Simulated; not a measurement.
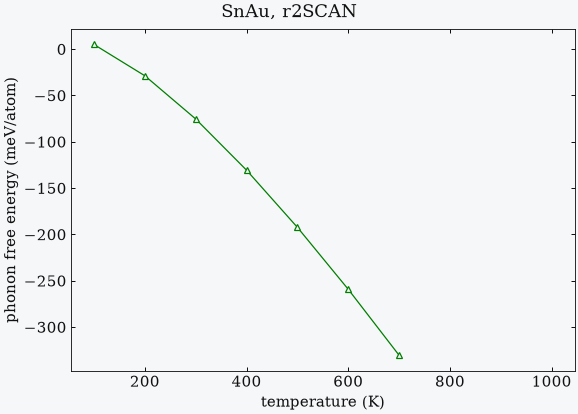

Plotted: phonon free energy against temperature for SnAu, space group P6_3/mmc (No. 194).

Cell as given: a = 4.360 Å, b = 4.360 Å, c = 5.590 Å, α = 90.00°, β = 90.00°, γ = 120.00°; 4 atoms.

Computed with an electronic-structure code: plane-wave density functional theory, PAW datasets, Gaussian smearing 0.15 eV: harmonic lattice thermodynamics at fixed volume from displacements in the supercell given. Level: r2SCAN, no spin polarisation.

PAW set soft_2; wave cutoff 500 eV; symmetry use detected; k mesh of unit cell 10×10×6; supercell (2, 2, 2).

The points at temperature 800 K, 900 K and 1000 K are left out of the plot. What values does the calculation give there?

| temperature (K) | phonon free energy (meV/atom) |
| --- | --- |
| 800 | −405 |
| 900 | −484 |
| 1000 | −565 |

Note: a metal or a gap under 0.1 eV, low and unstable modes depend on mesh and smearing.

Timing: the r2SCAN phonon run behind this took 20 min of wall time on 4 threads of Arm Neoverse V2, with a peak memory of 6.5 GiB. The host was shared, and the program was a development build.
